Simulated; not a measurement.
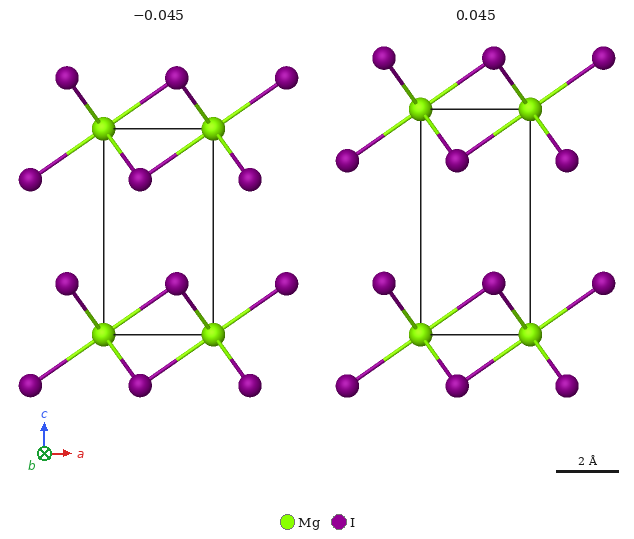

Solid MgI2 (set up in P-3m1), under strain along c alone (the other axes held, atoms relaxed), with energies (extrapolated to zero smearing) counted from the relaxed crystal, which is the row at zero. The picture shows the first and the last member. Style: ball-and-stick. Shown: the cell of the calculation, along the b axis.

Computed with an electronic-structure code: DFT PBEsol, scalar-relativistic, plane waves, PAW. Settings: plane-wave cutoff 420 eV; k-point mesh 6 × 6 × 4; occupations gaussian; smearing width 0.02 eV; no spin polarisation; atoms relaxed in a fixed cell; force threshold 0.008 eV/Å.

```json
{"strain": "−0.045", "energy (meV/atom)": "2.86", "a (Å)": "4.131", "c (Å)": "6.708", "band gap (eV)": "3.34"}
{"strain": "−0.03", "energy (meV/atom)": "1.12", "a (Å)": "4.131", "c (Å)": "6.814", "band gap (eV)": "3.42"}
{"strain": "−0.015", "energy (meV/atom)": "0.24", "a (Å)": "4.131", "c (Å)": "6.919", "band gap (eV)": "3.51"}
{"strain": "0.0", "energy (meV/atom)": "0.00", "a (Å)": "4.131", "c (Å)": "7.024", "band gap (eV)": "3.52"}
{"strain": "0.015", "energy (meV/atom)": "0.19", "a (Å)": "4.131", "c (Å)": "7.130", "band gap (eV)": "3.53"}
{"strain": "0.03", "energy (meV/atom)": "?", "a (Å)": "?", "c (Å)": "?", "band gap (eV)": "?"}
{"strain": "0.045", "energy (meV/atom)": "1.28", "a (Å)": "4.131", "c (Å)": "7.340", "band gap (eV)": "3.54"}
```

> Fill in the missing row.

A parabola through three neighbouring rows (0.0, 0.015, 0.045) gives, with Lagrange weights, (−0.3333)(0.00) + (1.0000)(0.19) + (0.3333)(1.28) = 0.62 meV/atom. The calculation gives 0.66 meV/atom (a = 4.131 Å, c = 7.235 Å). The estimate is 0.04 meV/atom too low. For the gap a parabola through the rows 0.0, 0.015, 0.045 gives 3.54 eV, and the calculation 3.54 eV (semilocal gaps, lower than measured ones as a rule). From the first member to the last: I–Mg 2.904 → 2.913 Å.

The whole series:

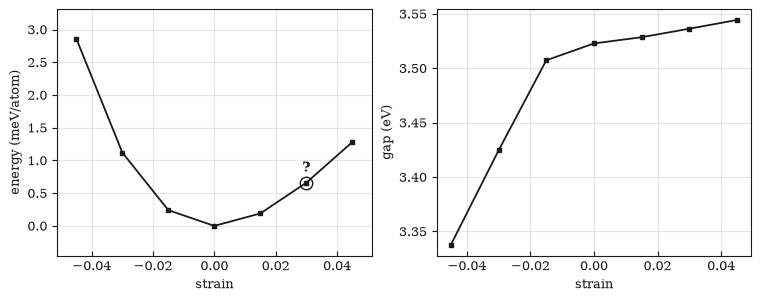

Each member starts from this one structure; whether another phase lies lower wasn't checked.

Limits of the set-up: layers or molecules are held without a dispersion correction, so any spacing between them is unreliable.

Wall time of the runs with 3 atoms in the input, where recorded: PBEsol single point, 3.4 s; PBEsol relaxation (6 runs), 11 to 13 s each. They ran on one thread of Arm Neoverse V2. Launch command: `dft run input.yaml --threads 1 --pin off --max-ram 2560MiB --backend cpu --events-out ev --progress --plain --runs-dir out`. This isn't a like-for-like benchmark. The hosts were shared with other jobs. The program was a development build.
